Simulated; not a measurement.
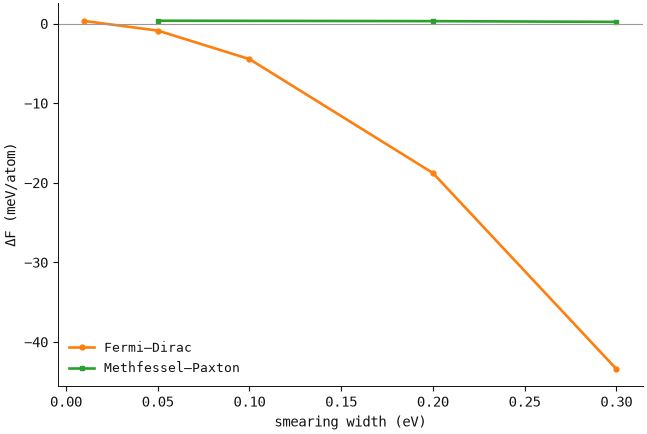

Free energy against smearing width for several smearing schemes.
The run: SnAu5 (R32, 6 atoms in the cell), by DFT PBE, scalar-relativistic, plane waves, PAW; cutoff 420 eV, 12×12×12 k-mesh.
ΔF is counted from the tetrahedron result.

Question: How far does each scheme shift the free energy at its largest width?

Answer: Fermi–Dirac smearing: −43 meV/atom at 0.3 eV. Methfessel–Paxton smearing: within 1 meV/atom of zero at 0.3 eV. Plain smearing lowers the free energy by a term of second order in the width; Methfessel–Paxton and cold smearing are built to cancel that term.

Run times: 9 timed runs behind this (PBE single point) took 86 s to 2.2 min of wall time each (median 95 s), on one thread of Intel Xeon at 2.7 GHz. Shared hosts; development build.
